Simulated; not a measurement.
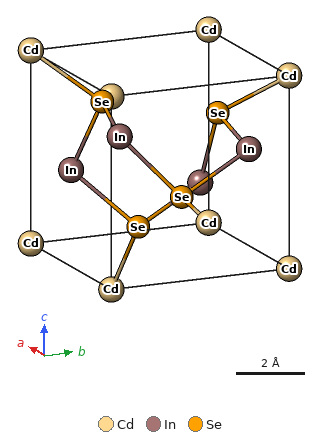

Normal modes of a crystal of CdIn$_{2}$Se$_{4}$, space group P-42m (No. 111), at the zone centre. A ball-and-stick model of the cell of the calculation, seen from a free direction.

All numbers below come from DFT PBEsol, scalar-relativistic, plane waves, PAW. Settings: plane-wave cutoff 420 eV; k-point mesh 6 × 6 × 6; occupations gaussian; smearing width 0.05 eV; no spin polarisation.

Frequencies are those without the non-analytic (LO–TO) term.

Question: Which optical modes does it have, at what frequencies, and is it stable there?

Answer: The calculation's cell holds 7 atoms, so there are 18 optical modes, in 13 levels. The optical modes span 5E + 2A₂ + 3B₂ + 2A₁ + B₁. No level is unstable.

```csv
level,symmetry,frequency (cm⁻¹),activity
1,E,50,infrared- and Raman-active
2,A₂,53,silent
3,B₂,66,infrared- and Raman-active
4,E,78,infrared- and Raman-active
5,A₁,137,Raman-active
6,B₂,157,infrared- and Raman-active
7,E,174,infrared- and Raman-active
8,E,177,infrared- and Raman-active
9,A₁,180,Raman-active
10,B₁,182,Raman-active
11,E,204,infrared- and Raman-active
12,A₂,204,silent
13,B₂,210,infrared- and Raman-active
```

The displacement patterns (one member of each degenerate set), 6 of the levels:

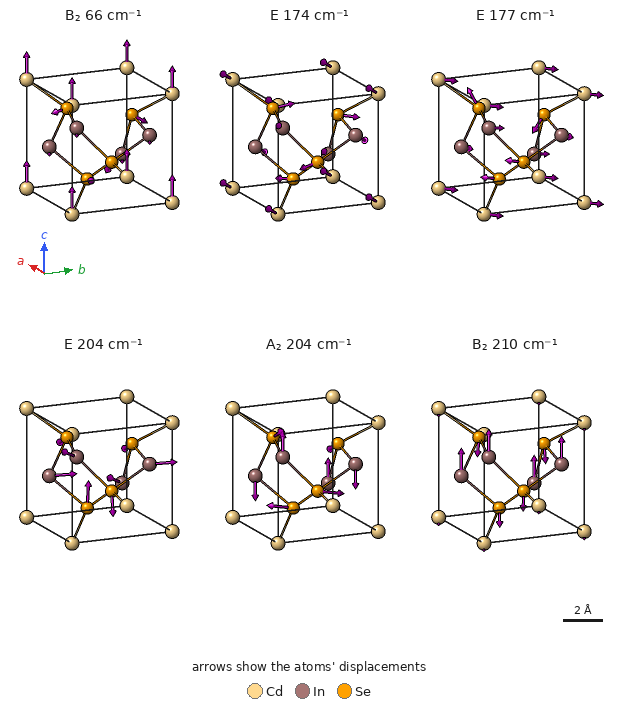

The PBEsol phonon run behind this took 6.2 min on 2 threads of Arm Neoverse V2, with a peak memory of 1.3 GiB. Command: `dft run input.yaml --threads 2 --pin off --max-ram 5120MiB --backend cpu --events-out ev --progress --plain --runs-dir out`. The host was shared with other jobs. The program was a development build.
